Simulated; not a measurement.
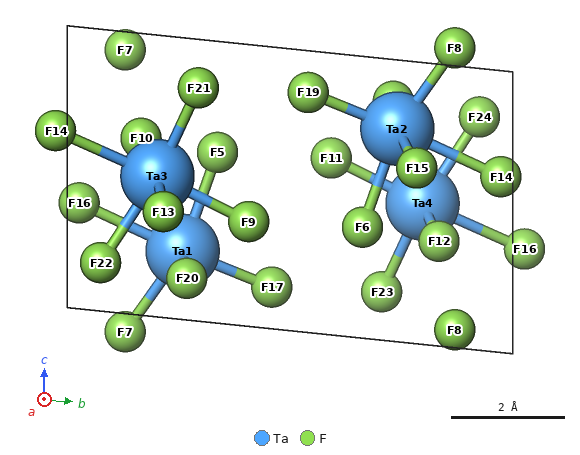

Starting structure of crystalline TaF5 (set up in C2/m). A ball-and-stick model of the cell of the calculation, seen along the a axis.

These are results of DFT, r2SCAN, plane-wave PAW, default files, scalar-relativistic, not measurements.

The input:
```yaml
crystal:
  lattice:
    - [4.7731, -7.1839, 0.0]
    - [4.7731, 7.1839, 0.0]
    - [-0.6189414497, 0.0, 4.9790776497]
  atoms:
    - { symbol: Ta, position: [0.25891, 0.25891, 0.24359] }
    - { symbol: Ta, position: [0.74109, 0.74109, 0.75641] }
    - { symbol: Ta, position: [0.79763, 0.20237, 0.5] }
    - { symbol: Ta, position: [0.20237, 0.79763, 0.5] }
    - { symbol: F, position: [0.3372, 0.3372, 0.606] }
    - { symbol: F, position: [0.6628, 0.6628, 0.394] }
    - { symbol: F, position: [0.1299, 0.1299, 0.936] }
    - { symbol: F, position: [0.8701, 0.8701, 0.064] }
    - { symbol: F, position: [0.8345, 0.4073, 0.372] }
    - { symbol: F, position: [0.5927, 0.1655, 0.628] }
    - { symbol: F, position: [0.1655, 0.5927, 0.628] }
    - { symbol: F, position: [0.4073, 0.8345, 0.372] }
    - { symbol: F, position: [0.0265, 0.2155, 0.3761] }
    - { symbol: F, position: [0.7845, 0.9735, 0.6239] }
    - { symbol: F, position: [0.9735, 0.7845, 0.6239] }
    - { symbol: F, position: [0.2155, 0.0265, 0.3761] }
    - { symbol: F, position: [0.2681, 0.4591, 0.148] }
    - { symbol: F, position: [0.5409, 0.7319, 0.852] }
    - { symbol: F, position: [0.7319, 0.5409, 0.852] }
    - { symbol: F, position: [0.4591, 0.2681, 0.148] }
    - { symbol: F, position: [0.9254, 0.2942, 0.828] }
    - { symbol: F, position: [0.7058, 0.0746, 0.172] }
    - { symbol: F, position: [0.0746, 0.7058, 0.172] }
    - { symbol: F, position: [0.2942, 0.9254, 0.828] }
kpoints:
  mp_grid: { grid: [3, 3, 5] }
scf:
  occupations: { method: fermi_dirac, width: 0.01 }
hamiltonian:
  xc: r2scan
  pseudopotentials: { kind: paw }
output:
  forces: true
  stress: true
  populations: true
  efg: { quadrupole_moments_barn: { Ta: 3.17 }, contact_densities: true }
  write_density: true
  write_potential: true
  elf: true
  volumetric_format: npy
relax:
  f_tol: 0.02
  max_steps: 60
```

Run as
```bash
dft run input.yaml --threads 4 --pin off --max-ram 8192MiB --backend cpu --events-out ev --progress --plain --runs-dir out
```

Where does the relaxation end?

Answer. The largest moves, 0.053 Å, are those of F17, F18, F19 and F20. F19 goes along [−2 −3 2]. Largest moves by element: F 0.053 Å, Ta 0.013 Å. The cell doesn't change. Near-neighbour distances that change, for instance: Ta1–F17 1.797 → 1.833 Å, Ta1–F13 2.058 → 2.077 Å, Ta3–F21 1.857 → 1.866 Å, Ta1–F7 1.852 → 1.860 Å. The space group stays C2/m (No. 12). Over 3 geometry steps the energy falls by 5.6 meV per atom. Largest force component: 1.2 eV/Å at the start, 0.012 eV/Å at the end.

The end point in the same view:

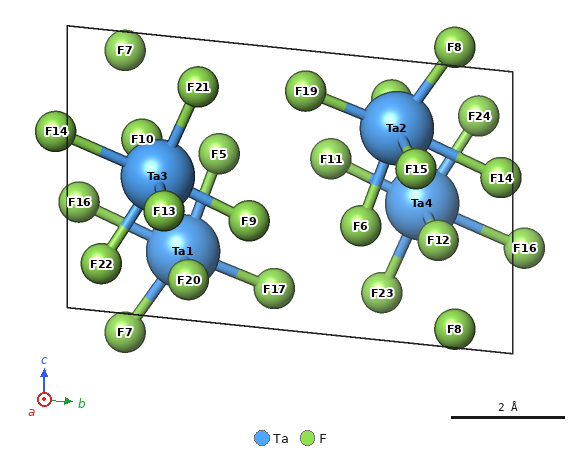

Cost: the run behind this (24 atoms in its input) needed 1.9 min on 4 threads of Arm Neoverse V2, with a peak memory of 2.5 GiB. The host was shared, so the time is rough. The program was a development build.
